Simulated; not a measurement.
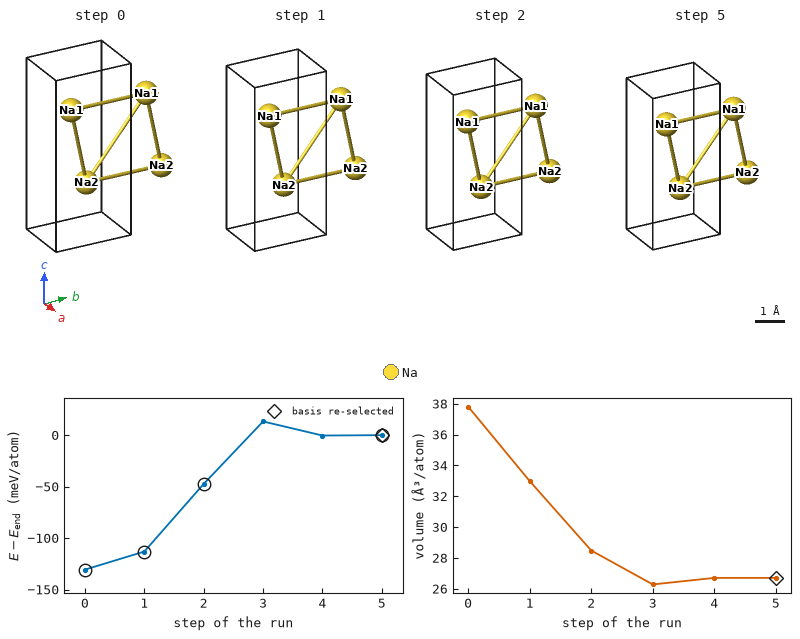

Frames of a relaxation of a crystal of Na (set up in P6_3/mmc), marked on the history of the run. A ball-and-stick model of the cell of the calculation, repeated 1 × 2 × 1 with one cell outlined, seen slightly off an axis.

The run lets cell and atoms move.

Theory: Kohn-Sham DFT of a periodic cell, r2SCAN, built-in PAW.

The input:
```yaml
crystal:
  lattice:
    - [3.767, 0.0, 0.0]
    - [-1.8835, 3.2623176961, 0.0]
    - [0.0, 0.0, 6.154]
  atoms:
    - { symbol: Na, position: [0.6666666667, 0.3333333333, 0.75] }
    - { symbol: Na, position: [0.3333333333, 0.6666666667, 0.25] }
hamiltonian:
  xc: r2scan
  pseudopotentials: { kind: paw }
kpoints:
  mp_grid: { grid: [8, 8, 5] }
scf:
  occupations: { method: fermi_dirac, width: 0.05 }
output:
  forces: true
  stress: true
  eigenvalues: true
relax:
  f_tol: 0.01
  max_steps: 40
  cell: { stress_tol: 0.05, p_target: 5.0 }
```

Command:
```bash
dft run input.yaml --threads 2 --pin off --max-ram 5632MiB --backend cpu --events-out ev --progress --plain --runs-dir out
```

What happens along the run?

Answer. The energy rises by 131 meV per atom in 4 accepted moves (5 points after the start). With the target pressure of 5 GPa, the enthalpy E + pV changes by −216 meV per atom. All forces vanish by symmetry, so only the cell relaxes. Pressure: −0.01 GPa at the start and 4.98 GPa at the end. At 1 point the geometry stayed and the basis and grid were re-selected for the new cell (energy shift of 0.4 meV per atom at most each time). No atom moves by more than 0.005 Å relative to the cell. The drawn cell changes as follows: a = b 3.767 → 3.371 Å (−10.5 %), c 6.154 → 5.427 Å (−11.8 %); the volume changes by −29.4 %. Among the contacts that change: Na1–Na2 3.768 → 3.339 Å, Na1–Na1 3.767 → 3.371 Å. The space group stays P6_3/mmc (No. 194). Energy changes below include the shifts from bases selected anew. From step 0 to 1: volume −12.8 %, energy +17.6 meV per atom. From step 1 to 2: volume −13.7 %, energy +65.7 meV per atom. From step 2 to 5: volume −6.2 %, energy +47.4 meV per atom.

Time and hardware: the r2SCAN cell relaxation behind this (2 atoms in its input) took 14 s of wall time on 2 threads of Arm Neoverse V1, with a peak memory of 0.48 GiB. The host was shared, and the program was a development build.
